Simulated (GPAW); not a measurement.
System: rutile-type SiO2, space group P4_2/mnm, 6 atoms in the cell. Cell and atoms are relaxed at each pressure; at 0 GPa, a = 4.209 Å, c = 2.693 Å (tetragonal axes). Method: PBEsol, PAW data sets generated in the run's folder for this functional, no spin polarisation, no spin-orbit coupling, 4×4×7 k mesh, 800 eV cutoff, Fermi-Dirac smearing of 0.05 eV (GPAW).

At 0 GPa the lowest conduction levels at the points plotted lie 5.16 eV (Γ), 7.05 eV (M) and 7.35 eV (X) above the valence top at Γ.

### How does each level move from 0 GPa to 10 GPa?

Γ rises by 0.50 eV, M rises by 0.35 eV and X rises by 0.36 eV. Straight lines through the points have slopes of +49 at Γ, +35 at M and +36 at X (meV per GPa). The lowest is the one at Γ, over the whole range, so among these points the gap stays direct.

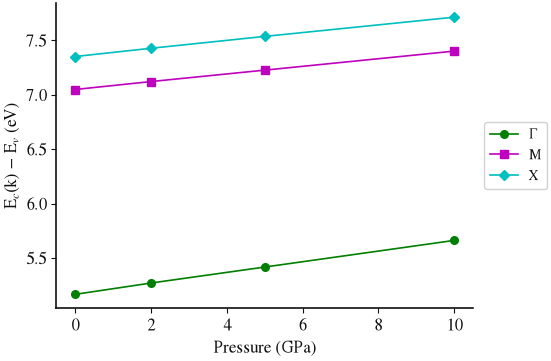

Lowest conduction level at each named k point, counted from the valence-band top at Γ.

```
pressure  Γ (eV)  M (eV)  X (eV)  volume (Å³/atom)
   0 GPa    5.16    7.05    7.35              7.95
   2 GPa    5.27    7.12    7.43              7.90
   5 GPa    5.42    7.23    7.54              7.82
  10 GPa    5.66    7.40    7.71              7.70
```

Later steps reuse the first step's grids. LDA, GGA and most meta-GGA functionals understate gaps. The usual form of SiO2 is α-quartz.

Run times: 4 timed runs behind this (PBEsol cell relaxation; inputs of 6 atoms) needed 2 to 4.2 min of wall time each, on one thread of Intel Xeon 6975P-C (Granite Rapids). The hosts were shared with other jobs, which can slow a run.
